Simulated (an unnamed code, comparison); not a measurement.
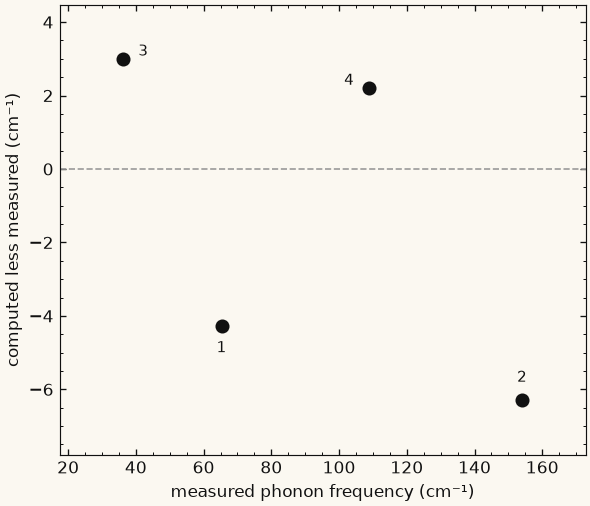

The figure shows the comparison of calculated and measured values of the phonon frequency for Bi₂Te₂Se (rhombohedral tetradymite-type), space group R-3m (No. 166). The deviations are plotted against the measured values. Points: 1 = A1g no.1; 2 = A1g no.2; 3 = Eg no.1; 4 = Eg no.2.

Cell as given: a = 10.876 Å, b = 10.876 Å, c = 10.876 Å, α = 22.92°, β = 22.92°, γ = 22.92°; 5 atoms.

Calculation (unnamed code): density functional and related methods for the ideal system with static nuclei, beside a published experiment.

- measurement temperature: 15 K
- method: PBEsol
- wave cutoff: 420 eV
- k mesh: 9x9x9

The measurement: polarized Raman, 1.92 eV excitation; bulk crystal.

Where a cell is printed it is the start; the values come from the cell relaxed at the level named.

### How well does the calculation follow the measurement?

The mean deviation, computed less measured, is −1.3 cm⁻¹ and the mean absolute deviation 3.9 cm⁻¹.

### Which value is missed most?

The largest miss is that of A1g no.2: 147.8 computed against 154.1 cm⁻¹ measured.

Notes kept with the whole set of runs made for this paper; some concern runs or levels that aren't shown here:
- Gaps are listed without sign. In a narrow-gap compound of elements this heavy, spin-orbit coupling can close the PBE gap and reopen it inverted, so a small PBE+SOC gap may stand for inverted bands; no parity analysis was made, and no spin-orbit shift is carried over from PBE.
- The LDA run 'phonons' ended as timeout.
- The r2SCAN run 'phonons' ended as refused.
- Levels not marked +SOC leave out spin-orbit coupling, which matters for the bands of elements this heavy.
- Cells, moduli and phonons were computed without spin-orbit coupling.
- Plain PBE (with or without D3, U or spin-orbit coupling) is not among the levels shown.

Wall times, where recorded: PBEsol cell relaxation (5 atoms), 37 s on 2 threads; r2SCAN cell relaxation (5 atoms), 2.1 min on 4 threads; LDA cell relaxation (5 atoms), 2.2 min on 2 threads; PBEsol phonon run, 18 min on 2 threads. They ran on various AMD EPYC and Arm Neoverse processors. Launch command of the longest: `dft run input.yaml --threads 2 --pin off --max-ram 5120MiB --backend cpu --events-out ev --progress --plain --runs-dir out`. The times give a sense of scale, and aren't a controlled comparison. The hosts were shared with other jobs. The unnamed code was a development build.
